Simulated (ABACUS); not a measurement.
# Electronic-structure run, with input and output: Li (part 1 of 2)

- system: Li (Im-3m, 1 atom in the cell)
- method: Kohn-Sham DFT of a periodic cell, TASK, SG15 ONCV 1.2 PBE, no spin polarisation (ABACUS 3.10.1)

The structure derives from an entry of the Crystallography Open Database.

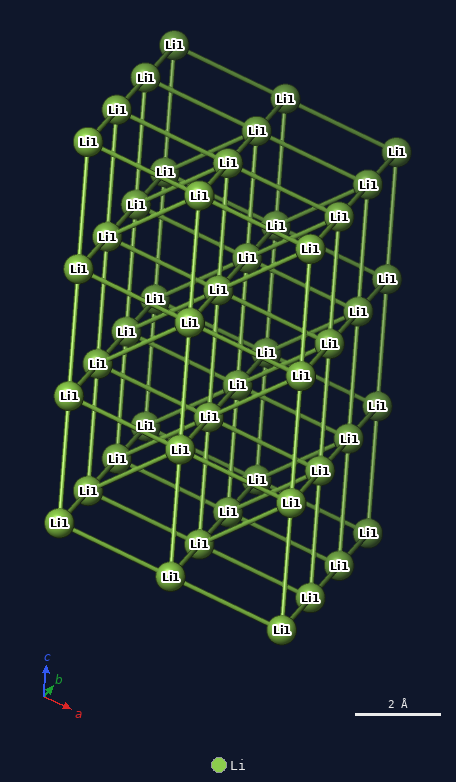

**Figure 1.** The input geometry (ball-and-stick view of the cell of the calculation, repeated 2 × 3 × 3, seen slightly off an axis; atoms are numbered from 1 in the order of the input). Near neighbours in the crystal (not all of them lie inside the picture): Li has 8 Li at 3.04 Å.

### Results in brief

```tsv
quantity	value
outcome	converged
space group (tolerance 0.01 Å)	Im-3m (229)
electrons treated	3
free energy	−191.1232 eV
Fermi energy of the self-consistent step	3.500 eV
gap on the k-point mesh	none (metallic)
pressure	−100.57 GPa
largest force (length of the vector)	under 0.001 eV/Å
hardware	4 threads of Intel Xeon (Sapphire Rapids), 16 GiB of memory available, shared host
```

### Notes

The cell is under a tension of 101 GPa at this level, so it is not at its volume of zero pressure.

### Input
```
INPUT_PARAMETERS
suffix              Li
calculation         scf
basis_type          pw
pseudo_dir          ./
latname             bcc
symmetry            1
dft_functional      MGGA_X_TASK+LDA_C_PW
ecutwfc             86
pseudo_rcut         10
nspin               1
nbands              12
ks_solver           dav
smearing_method     fd
smearing_sigma      0.00367493
scf_thr             1e-08
scf_nmax            100
mixing_type         broyden
mixing_beta         0.7
cal_force           1
cal_stress          1
mixing_tau          1
out_chg             1
out_pot             2
out_elf             1
```

### File STRU
```
ATOMIC_SPECIES
Li 6.9400 Li_ONCV_PBE-1.2.upf

LATTICE_CONSTANT
6.6316158891

ATOMIC_POSITIONS
Direct

Li
0.0
1
0.0000000000 0.0000000000 0.0000000000 1 1 1
```

### File KPT
```
K_POINTS
0
Gamma
7 7 7 0 0 0
```

Run as:
```bash
OMP_NUM_THREADS=1 mpirun -np 4 abacus > log
```

### The program's output
```
ABACUS v3.10.1

               Atomic-orbital Based Ab-initio Computation at UStc

 ------------------------------------------------------------------------------------

 READING GENERAL INFORMATION
                           global_out_dir = OUT.Li/
                           global_in_card = INPUT
                               pseudo_dir = ./
                              orbital_dir =
                                    DSIZE = 4
                                    GSIZE = 1

 READING UNITCELL INFORMATION
                                    ntype = 1
                  lattice constant (Bohr) = 6.63162
              lattice constant (Angstrom) = 3.5093

 READING ATOM TYPE 1
                               atom label = Li
                      L=0, number of zeta = 1
                      L=1, number of zeta = 1
                      L=2, number of zeta = 1
             number of atom for this type = 1

                        TOTAL ATOM NUMBER = 1
DIRECT COORDINATES
    atom                   x                   y                   z     mag                  vx                  vy                  vz
taud_Li1            0.0000000000        0.0000000000        0.0000000000  0.0000        0.0000000000        0.0000000000        0.0000000000

                          Volume (Bohr^3) = 145.824
                             Volume (A^3) = 21.6088

 Lattice vectors: (Cartesian coordinate: in unit of a_0)
                 +0.5                +0.5                +0.5
                 -0.5                +0.5                +0.5
                 -0.5                -0.5                +0.5
 Reciprocal vectors: (Cartesian coordinate: in unit of 2 pi/a_0)
                   +1                  -0                  +1
                   -1                  +1                  -0
                   +0                  -1                  +1
 The esolver type has been set to : ksdft_pw

                PAO radial cut off (Bohr) = 10

 Read in pseudopotential file is Li_ONCV_PBE-1.2.upf
                     pseudopotential type = NC
          exchange-correlation functional = PBE
                 nonlocal core correction = 0
                        valence electrons = 3
                                     lmax = 1
                           number of zeta = 0
                     number of projectors = 4
                           L of projector = 0
                           L of projector = 0
                           L of projector = 1
                           L of projector = 1
 XC functional updated to : MGGA_X_TASK+LDA_C_PW
          exchange-correlation functional = MGGA_X_TASK+LDA_C_PW
     initial pseudo atomic orbital number = 0

 SETUP THE ELECTRONS NUMBER
            electron number of element Li = 3
      total electron number of element Li = 3
            AUTOSET number of electrons:  = 3
                           occupied bands = 2
                                   NBANDS = 12
                                   NLOCAL = 9

%%%%%%%%%%%%%%%%%%%%%%%%%%%%%%%%%%%%%%%%%%%%%%%%%%%%%%%%%%%%%%%%%%%%%%%%%%%%%%%%%%%%%%%%%%%%%%%%%%%%%%%%%%
 Warning: the number of valence electrons in pseudopotential > 1 for Li: [He] 2s1
 Pseudopotentials with additional electrons can yield (more) accurate outcomes, but may be less efficient.
 If you're confident that your chosen pseudopotential is appropriate, you can safely ignore this warning.
%%%%%%%%%%%%%%%%%%%%%%%%%%%%%%%%%%%%%%%%%%%%%%%%%%%%%%%%%%%%%%%%%%%%%%%%%%%%%%%%%%%%%%%%%%%%%%%%%%%%%%%%%%

 SETUP THE PLANE WAVE BASIS
 energy cutoff for charge/potential (unit:Ry) = 344
            fft grid for charge/potential = [ 36, 36, 36 ]
                        fft grid division = [ 1, 1, 1 ]
        big fft grid for charge/potential = [ 36, 36, 36 ]
                                     nbxx = 11664
                                     nrxx = 11664

 SETUP PLANE WAVES FOR CHARGE/POTENTIAL
                    number of plane waves = 15683
                         number of sticks = 841

 PARALLEL PW FOR CHARGE/POTENTIAL
     PROC   COLUMNS(POT)             PW
        1            210           3920
        2            210           3920
        3            210           3920
        4            211           3923
 --------------- sum -------------------
        4            841          15683
                            number of |g| = 172
                                  max |g| = 382
                                  min |g| = 4

----------- Double Check Mixing Parameters Begin ------------
mixing_type: broyden
mixing_beta: 0.7
mixing_gg0: 1
mixing_gg0_min: 0.1
mixing_ndim: 8
----------- Double Check Mixing Parameters End ------------

 LATTICE VECTORS: (CARTESIAN COORDINATE: IN UNIT OF A0)
                 +0.5                +0.5                +0.5
                 -0.5                +0.5                +0.5
                 -0.5                -0.5                +0.5
                       right hand lattice = 1
                                   NORM_A = 0.866025
                                   NORM_B = 0.866025
                                   NORM_C = 0.866025
                           ALPHA (DEGREE) = 70.5288
                           BETA  (DEGREE) = 109.471
                           GAMMA (DEGREE) = 70.5288

 The lattice vectors have been changed (STRU_SIMPLE.cif)

(for optimal symmetric configuration:)
                             BRAVAIS TYPE = 2
                     BRAVAIS LATTICE NAME = 02. Cubic I (body-centered)
                                    ibrav = 2
                                    IBRAV = 2
                                  BRAVAIS = BODY CENTERED CUBIC
                       LATTICE CONSTANT A = 1
Original cell was already a primitive cell.
                        ROTATION MATRICES = 48
              PURE POINT GROUP OPERATIONS = 48
                   SPACE GROUP OPERATIONS = 48
                              POINT GROUP = O_h
               POINT GROUP IN SPACE GROUP = O_h

 SETUP K-POINTS
                                    nspin = 1
                   Input type of k points = Monkhorst-Pack(Gamma)
                                   nkstot = 343
                       right hand lattice = 1
(for reciprocal lattice: )
                             BRAVAIS TYPE = 3
                     BRAVAIS LATTICE NAME = 03. Cubic F (face-centered)
                                    ibrav = 3
                       right hand lattice = 1
(for k-lattice: )
                             BRAVAIS TYPE = 3
                     BRAVAIS LATTICE NAME = 03. Cubic F (face-centered)
                                    ibrav = 3
                       right hand lattice = 1
                        ROTATION MATRICES = 48
                               nkstot_ibz = 20
K-POINTS REDUCTION ACCORDING TO SYMMETRY
     IBZ    DIRECT_X    DIRECT_Y    DIRECT_Z  WEIGHT  ibz2bz
       1  0.00000000  0.00000000  0.00000000  0.0029       0
       2  0.14285714  0.14285714  0.00000000  0.0350       1
       3  0.28571429  0.28571429  0.00000000  0.0350       2
       4  0.42857143  0.42857143  0.00000000  0.0350       3
       5  0.14285714  0.28571429  0.14285714  0.0700       9
       6  0.28571429  0.42857143  0.14285714  0.1399      10
       7  0.42857143 -0.14285714  0.42857143  0.0700      11
       8  0.42857143 -0.28571429  0.28571429  0.0700      18
       9  0.14285714  0.14285714  0.14285714  0.0175      57
      10  0.14285714  0.28571429  0.28571429  0.0700      58
      11  0.42857143  0.42857143  0.14285714  0.0700      59
      12  0.28571429  0.42857143  0.28571429  0.0700      66
      13  0.42857143 -0.28571429  0.42857143  0.0700      67
      14  0.14285714  0.42857143  0.14285714  0.0233      71
      15  0.42857143 -0.14285714  0.28571429  0.0700      78
      16  0.28571429 -0.28571429  0.28571429  0.0233      86
      17  0.28571429  0.28571429  0.28571429  0.0175     114
      18  0.28571429  0.42857143  0.42857143  0.0700     115
      19  0.42857143 -0.42857143  0.42857143  0.0233     123
      20  0.42857143  0.42857143  0.42857143  0.0175     171

                               nkstot now = 20
[... K-POINTS DIRECT COORDINATES: 20 rows ...]

           k-point number in this process = 20
       minimum distributed K point number = 20
[... stars of the k points ...]

[... K-POINTS CARTESIAN COORDINATES: 20 rows ...]

[... K-POINTS DIRECT COORDINATES: 20 rows ...]

 SETUP PLANE WAVES FOR WAVE FUNCTIONS
     energy cutoff for wavefunc (unit:Ry) = 86
              fft grid for wave functions = [ 36, 36, 36 ]
                    number of plane waves = 3043
                         number of sticks = 281

 PARALLEL PW FOR WAVE FUNCTIONS
     PROC   COLUMNS(POT)             PW
        1             70            760
        2             70            760
        3             71            762
        4             70            761
 --------------- sum -------------------
        4            281           3043

 SETUP NONLOCAL PSEUDOPOTENTIALS IN PLANE WAVE BASIS
 Li non-local projectors:
 projector 1 L=0
 projector 2 L=0
 projector 3 L=1
 projector 4 L=1
      TOTAL NUMBER OF NONLOCAL PROJECTORS = 8

 Init Non-Local PseudoPotential table :
 Init Non-Local-Pseudopotential done.

                                     npwx = 512

 -------------------------------------------
 SELF-CONSISTENT
 -------------------------------------------
                                 init_chg = atomic

 PW ALGORITHM --------------- ION=   1  ELEC=   1--------------------------------
 Notice: Threshold on eigenvalues was too large.
 hsover_error=0.03 > DRHO=0.00405459
 Origin diag ethr = 0.01
 New diag ethr = 0.000135153

 Density error is 0.00310891862818
                          Error Threshold = 0.000135152973128
----------------------------------------------------------
     Energy           Rydberg                 eV
----------------------------------------------------------
 E_KohnSham     -14.0567686603       -191.2521492477
 E_Harris       -14.5452389979       -197.8981291438
 E_Fermi        0.2014661326         2.7410873571
----------------------------------------------------------

 PW ALGORITHM --------------- ION=   1  ELEC=   2--------------------------------

 Density error is 0.00165281845261
                          Error Threshold = 0.000103630620939
----------------------------------------------------------
     Energy           Rydberg                 eV
```
